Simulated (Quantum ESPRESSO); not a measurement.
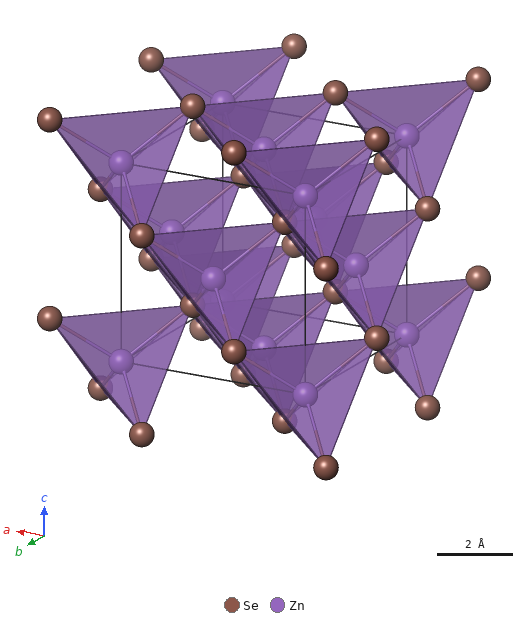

Fig. 1: The structure as given in the input (polyhedral view of the cell 4 times as large as that of the calculation, set on its symmetry axes, seen at an oblique angle; polyhedra are completed across the faces of the cell). An atom can appear more than once, as a periodic image.

## Run report: ZnSe, single-point calculation

- system: ZnSe (F-43m, 2 atoms in the cell)
- method: Kohn-Sham DFT of a periodic cell, r2SCAN, SG15 PBE 1.2, no spin polarisation (Quantum ESPRESSO 7.5)

The structure derives from an entry of the Crystallography Open Database.

Input
```
&CONTROL
  calculation = 'scf'
  prefix = 'pwscf'
  outdir = './tmp'
  pseudo_dir = './pseudo'
  tstress = .true.
  disk_io = 'nowf'
/
&SYSTEM
  ibrav = 0
  nat = 2
  ntyp = 2
  ecutwfc = 70
  nbnd = 20
  input_dft = 'r2scan'
  occupations = 'smearing'
  smearing = 'fd'
  degauss = 0.00367493
  nosym = .true.
  nr1 = 48
  nr2 = 48
  nr3 = 48
/
&ELECTRONS
  conv_thr = 1d-08
  electron_maxstep = 120
  mixing_beta = 0.5
/
ATOMIC_SPECIES
Se    78.9710 Se_ONCV_PBE-1.2.upf
Zn    65.3800 Zn_ONCV_PBE-1.2.upf
CELL_PARAMETERS angstrom
   0.0000000000    2.8338000000    2.8338000000
   2.8338000000    0.0000000000    2.8338000000
   2.8338000000    2.8338000000    0.0000000000
ATOMIC_POSITIONS crystal
Se     0.7500000000    0.7500000000    0.7500000000
Zn     0.0000000000    0.0000000000    0.0000000000
K_POINTS automatic
6 6 6 0 0 0
```

Machine: 4 threads of Arm Neoverse V1, 24 GiB of memory available, shared host.

Run as:
```bash
OMP_NUM_THREADS=1 mpirun -n 4 pw.x -nk 4 -in pw.in > pw.out
```

Log
```
This program is part of the open-source Quantum ESPRESSO suite
     for quantum simulation of materials; please cite
         "P. Giannozzi et al., J. Phys.:Condens. Matter 21 395502 (2009);
         "P. Giannozzi et al., J. Phys.:Condens. Matter 29 465901 (2017);
         "P. Giannozzi et al., J. Chem. Phys. 152 154105 (2020);
          URL
     in publications or presentations arising from this work. More details at

     IMPORTANT: XC functional enforced from input :
     Exchange-correlation= R2SCAN
                           (   0   0   0   0   0 497 498)
     Any further DFT definition will be discarded
     Please, verify this is what you really want

     K-points division:     npool     =       4
     Subspace diagonalization in iterative solution of the eigenvalue problem:
     a serial algorithm will be used

     G-vector sticks info
     --------------------
     sticks:   dense  smooth     PW     G-vecs:    dense   smooth      PW
     Sum        1111    1111    337                24309    24309    4015

     Using Slab Decomposition

     bravais-lattice index     =            0
     lattice parameter (alat)  =       7.5733  a.u.
     unit-cell volume          =     307.1384 (a.u.)^3
     number of atoms/cell      =            2
     number of atomic types    =            2
     number of electrons       =        26.00
     number of Kohn-Sham states=           20
     kinetic-energy cutoff     =      70.0000  Ry
     charge density cutoff     =     280.0000  Ry
     scf convergence threshold =      1.0E-08
     mixing beta               =       0.5000
     number of iterations used =            8  plain     mixing
     Exchange-correlation= R2SCAN
                           (   0   0   0   0   0 497 498)

     celldm(1)=   7.573263  celldm(2)=   0.000000  celldm(3)=   0.000000
     celldm(4)=   0.000000  celldm(5)=   0.000000  celldm(6)=   0.000000

     crystal axes: (cart. coord. in units of alat)
               a(1) = (   0.000000   0.707107   0.707107 )
               a(2) = (   0.707107   0.000000   0.707107 )
               a(3) = (   0.707107   0.707107   0.000000 )

     reciprocal axes: (cart. coord. in units 2 pi/alat)
               b(1) = ( -0.707107  0.707107  0.707107 )
               b(2) = (  0.707107 -0.707107  0.707107 )
               b(3) = (  0.707107  0.707107 -0.707107 )

     PseudoPot. # 1 for Se read from file:
     Se_ONCV_PBE-1.2.upf
     Pseudo is Norm-conserving, Zval =  6.0
     Generated using ONCVPSP code by D. R. Hamann
     Using radial grid of  602 points,  6 beta functions with:
                l(1) =   0
                l(2) =   0
                l(3) =   1
                l(4) =   1
                l(5) =   2
                l(6) =   2

     PseudoPot. # 2 for Zn read from file:
     Zn_ONCV_PBE-1.2.upf
     Pseudo is Norm-conserving, Zval = 20.0
     Generated using ONCVPSP code by D. R. Hamann
     Using radial grid of  602 points,  6 beta functions with:
                l(1) =   0
                l(2) =   0
                l(3) =   1
                l(4) =   1
                l(5) =   2
                l(6) =   2

     atomic species   valence    mass     pseudopotential
     Se                6.00    78.97100     Se( 1.00)
     Zn               20.00    65.38000     Zn( 1.00)

     No symmetry found

   Cartesian axes

     site n.     atom                  positions (alat units)
         1        Se     tau(   1) = (   1.0606602   1.0606602   1.0606602  )
         2        Zn     tau(   2) = (   0.0000000   0.0000000   0.0000000  )

     number of k points=   112  Fermi-Dirac smearing, width (Ry)=  0.0037

     Number of k-points >= 100: set verbosity='high' to print them.

     Dense  grid:    24309 G-vectors     FFT dimensions: (  48,  48,  48)

     WARNING: libxc functional with ID  497 depends
      on external parameters: check the user_guide of
      QE if you need to modify them or to check their
      default values.

     WARNING: libxc functional with ID  498 depends
      on external parameters: check the user_guide of
      QE if you need to modify them or to check their
      default values.

     Initial potential from superposition of free atoms

     starting charge      25.9594, renormalised to      26.0000
     Starting wfcs are random

     Self-consistent Calculation

     iteration #  1     ecut=    70.00 Ry     beta= 0.50
     Davidson diagonalization with overlap
     ethr =  1.00E-02,  avg # of iterations = 11.3

     total energy              =    -419.39802866 Ry
     estimated scf accuracy    <     191.87892699 Ry

     iteration #  2     ecut=    70.00 Ry     beta= 0.50
     Davidson diagonalization with overlap
     ethr =  1.00E-02,  avg # of iterations =  1.0

     total energy              =    -419.43250603 Ry
     estimated scf accuracy    <      43.62799448 Ry

     iteration #  3     ecut=    70.00 Ry     beta= 0.50
     Davidson diagonalization with overlap
     ethr =  1.00E-02,  avg # of iterations =  1.0

     total energy              =    -419.44184192 Ry
     estimated scf accuracy    <       0.50591328 Ry

     iteration #  4     ecut=    70.00 Ry     beta= 0.50
     Davidson diagonalization with overlap
     ethr =  1.95E-03,  avg # of iterations =  1.0

     total energy              =    -419.44384990 Ry
     estimated scf accuracy    <       0.00111701 Ry

     iteration #  5     ecut=    70.00 Ry     beta= 0.50
     Davidson diagonalization with overlap
     ethr =  4.30E-06,  avg # of iterations =  5.4

     total energy              =    -419.44397545 Ry
     estimated scf accuracy    <       0.00334557 Ry

     iteration #  6     ecut=    70.00 Ry     beta= 0.50
     Davidson diagonalization with overlap
     ethr =  4.30E-06,  avg # of iterations =  1.0

     total energy              =    -419.44396810 Ry
     estimated scf accuracy    <       0.00061802 Ry

     iteration #  7     ecut=    70.00 Ry     beta= 0.50
     Davidson diagonalization with overlap
     ethr =  2.38E-06,  avg # of iterations =  1.0

     total energy              =    -419.44397151 Ry
     estimated scf accuracy    <       0.00001527 Ry

     iteration #  8     ecut=    70.00 Ry     beta= 0.50
     Davidson diagonalization with overlap
     ethr =  5.87E-08,  avg # of iterations =  1.0

     total energy              =    -419.44397165 Ry
     estimated scf accuracy    <       0.00000442 Ry

     iteration #  9     ecut=    70.00 Ry     beta= 0.50
     Davidson diagonalization with overlap
     ethr =  1.70E-08,  avg # of iterations =  1.0

     total energy              =    -419.44397169 Ry
     estimated scf accuracy    <       0.00000058 Ry

     iteration # 10     ecut=    70.00 Ry     beta= 0.50
     Davidson diagonalization with overlap
     ethr =  2.21E-09,  avg # of iterations =  1.0

     total energy              =    -419.44397168 Ry
     estimated scf accuracy    <       0.00000420 Ry

     iteration # 11     ecut=    70.00 Ry     beta= 0.50
     Davidson diagonalization with overlap
     ethr =  2.21E-09,  avg # of iterations =  1.0

     total energy              =    -419.44397169 Ry
     estimated scf accuracy    <       0.00000062 Ry

     iteration # 12     ecut=    70.00 Ry     beta= 0.50
     Davidson diagonalization with overlap
     ethr =  2.21E-09,  avg # of iterations =  1.0

     total energy              =    -419.44397169 Ry
     estimated scf accuracy    <       0.00000015 Ry

     iteration # 13     ecut=    70.00 Ry     beta= 0.50
     Davidson diagonalization with overlap
     ethr =  5.80E-10,  avg # of iterations =  1.0

     total energy              =    -419.44397169 Ry
     estimated scf accuracy    <       0.00000005 Ry

     iteration # 14     ecut=    70.00 Ry     beta= 0.50
     Davidson diagonalization with overlap
     ethr =  2.07E-10,  avg # of iterations =  1.0

     total energy              =    -419.44397169 Ry
     estimated scf accuracy    <       0.00000004 Ry

     iteration # 15     ecut=    70.00 Ry     beta= 0.50
     Davidson diagonalization with overlap
     ethr =  1.52E-10,  avg # of iterations =  1.0

     total energy              =    -419.44397169 Ry
     estimated scf accuracy    <       0.00000002 Ry

     iteration # 16     ecut=    70.00 Ry     beta= 0.50
     Davidson diagonalization with overlap
     ethr =  8.09E-11,  avg # of iterations =  1.0

     End of self-consistent calculation

     Number of k-points >= 100: set verbosity='high' to print the bands.

     the Fermi energy is     7.6700 ev

!    total energy              =    -419.44397169 Ry
     estimated scf accuracy    <          3.6E-10 Ry
     smearing contrib. (-TS)   =      -0.00000000 Ry
     internal energy E=F+TS    =    -419.44397169 Ry

     The total energy is F=E-TS. E is the sum of the following terms:
     one-electron contribution =    -353.95636470 Ry
     hartree contribution      =     179.93789564 Ry
     xc contribution           =     -40.81101495 Ry
     ewald contribution        =    -204.61448768 Ry

     convergence has been achieved in  16 iterations

     Computing stress (Cartesian axis) and pressure

          total   stress  (Ry/bohr**3)                   (kbar)     P=        6.63
   0.00004509  -0.00000000   0.00000000            6.63       -0.00        0.00
  -0.00000000   0.00004509   0.00000000           -0.00        6.63        0.00
   0.00000000   0.00000000   0.00004509            0.00        0.00        6.63

=------------------------------------------------------------------------------=
   JOB DONE.
=------------------------------------------------------------------------------=
```

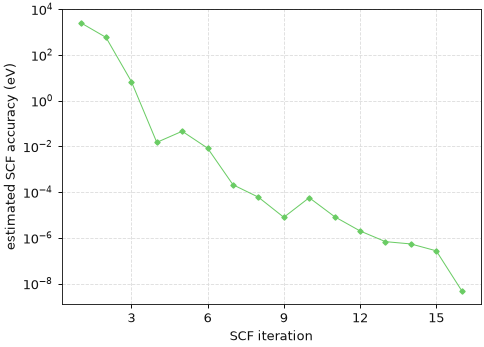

Fig. 2: Convergence of the self-consistent field: estimated SCF accuracy against the iteration. The field takes 16 iterations in all.

Summary

- outcome: converged
- space group (tolerance 0.01 Å): F-43m (216)
- electrons treated: 26
- free energy: −5706.8260 eV
- Fermi energy: 7.670 eV
- gap on the k-point mesh: 1.79 eV
- pressure: 0.66 GPa
- wall time: 3.5 min (CPU time 14 min)
- peak memory: 0.48 GiB

Remarks

Further notes kept with the run: potentials made for another functional. Points of doubt noted for this run: potentials made for another functional.
